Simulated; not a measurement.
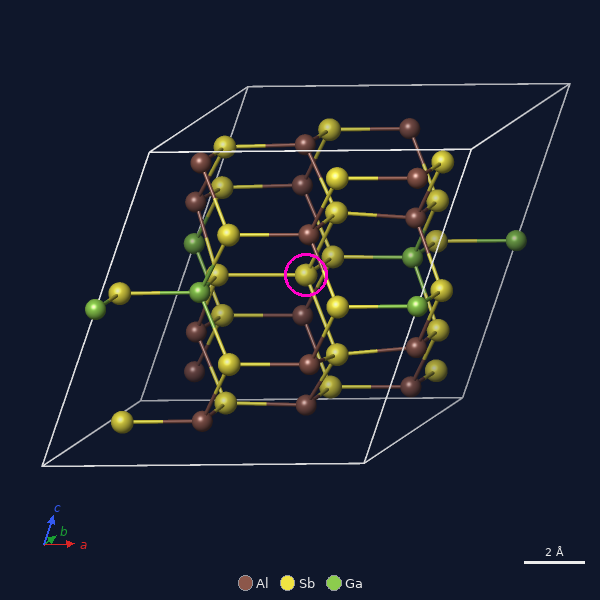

Structure drawing (ball-and-stick), viewed from a general direction. The lines enclose the supercell; boundary atoms appear with their images. The host is Al4GaSb5, in a cell of 40 sites, and the cell is neutral. A ring marks the defect's site.

What kind of defect was put in?

Answer. Antimony on a gallium site (an antisite). It is bonded to four Sb in a tetrahedral arrangement at about 3.0 Å.

The atoms were relaxed in the host's cell with DFT PBE, scalar-relativistic, plane waves, PAW.

The PBE relaxation behind this (40 atoms in its input) took 5.5 min on 4 threads of Arm Neoverse V2, with a peak memory of 5 GiB. The machine was shared, so the time is rough. The program was a development build.
